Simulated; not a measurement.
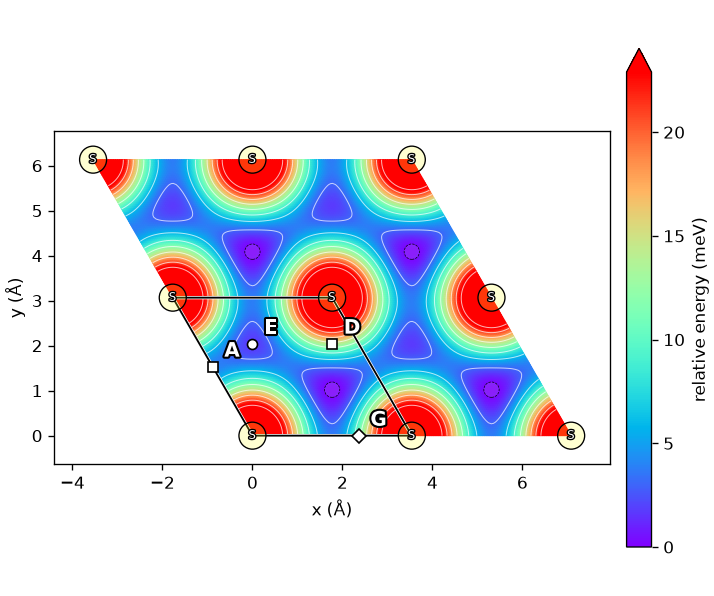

N₂ on a two-dimensional sheet of PtS₂ (1T type) (3 atoms of substrate and one adsorbate in a 1 × 1 cell). N2 is moved over the surface cell at a fixed height above a rigid substrate; the origin of the map has the adsorbate above S3; the height is held at 3.40 Å. Places are given modulo a cell vector. The map is drawn in real space over the plane of the surface. The scan uses a 6 × 6 grid; 10 points were computed and 26 follow by symmetry. Energies: meV, counted from the lowest grid point. With one adsorbate in each 1 × 1 cell, its nearest image is 3.5 Å away, so neighbouring adsorbates interact. At a fixed height the lowest place need not be the adsorption site. These are results of DFT PBE+D3(BJ), scalar-relativistic, plane waves, PAW, not measurements. Settings: cutoff 420 eV, k-mesh 9×9×1, gaussian smearing 0.05 eV, no spin polarisation.

In the figure: a smooth colour map with a few white contour lines, labelled circles for the atoms of the top layer and small ones for the second layer, the outline of one cell of the 2 × 2 shown, one colour for all values above the top of the scale, lettered points. Between grid points the surface is interpolated.

### Is G the lowest point of the computed grid?

No. G lies 10.8 meV above the lowest grid point, which is at a threefold hollow over a second-layer Pt atom, (4/6, 2/6) of the cell vectors.

### Rank the lettered points by energy, lowest first.

E (1.8 meV), A (3.8 meV), G (10.8 meV), D (14.2 meV).

PAW datasets: the set soft_1.

The run behind this (5 atoms in its input) took 3.2 min (wall time) on one thread of Arm Neoverse V2. Launch command: `dft run input.yaml --threads 1 --pin off --max-ram 3072MiB --backend cpu --events-out ev --progress --plain --runs-dir out`. The host was shared, so the time is rough. The program was a development build.
